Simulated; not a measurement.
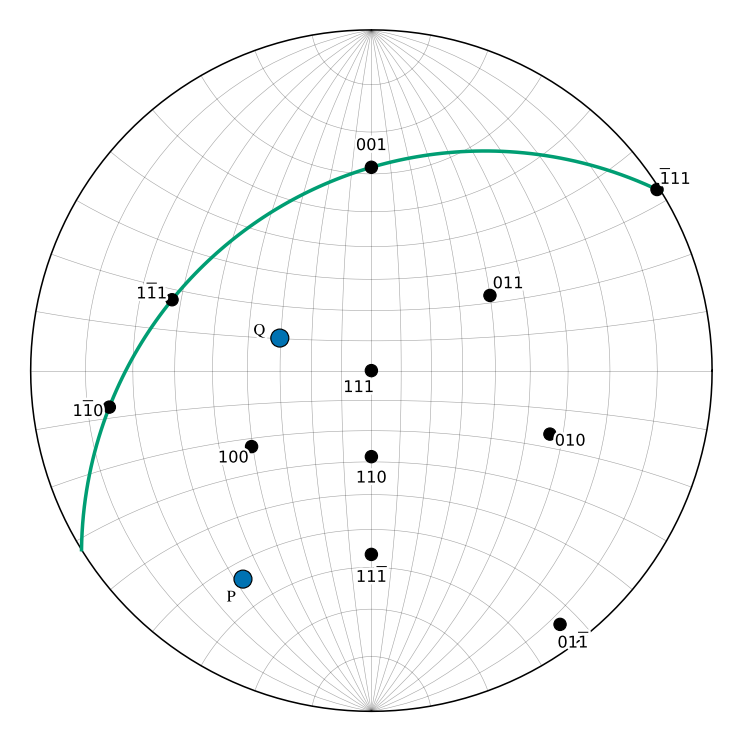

Crystal: LiC, the geometry relaxed with DFT, r2SCAN, plane waves, PAW. Stereographic projection of plane normals (upper hemisphere) centred on (1 1 1). All values are computed from the atomic coordinates in the standard setting (tolerance 0.002 Å).

a = 3.611 Å, b = 4.822 Å, c = 5.358 Å, α = 90.00°, β = 90.00°, γ = 90.00°.

### Index the poles marked P, Q.

P is (1 0 −1), 71.4° from the centre; Q is (1 0 1), 31.8° from the centre.

### Which zone does the coloured great circle trace?

The zone [1 1 0]: its poles satisfy h + k = 0.

### What is the angle between the normals of (0 0 1) and (0 1 1), and what are their d_hkl = 1/|g|?

48.0°; d = 5.358 Å and 3.584 Å.

Cost: a run of the r2SCAN relaxation behind this (4 atoms in its input) took 27 s of wall time on 2 threads of Arm Neoverse N1, with a peak memory of 0.5 GiB. The host was shared, so the time is rough. The program was a development build.
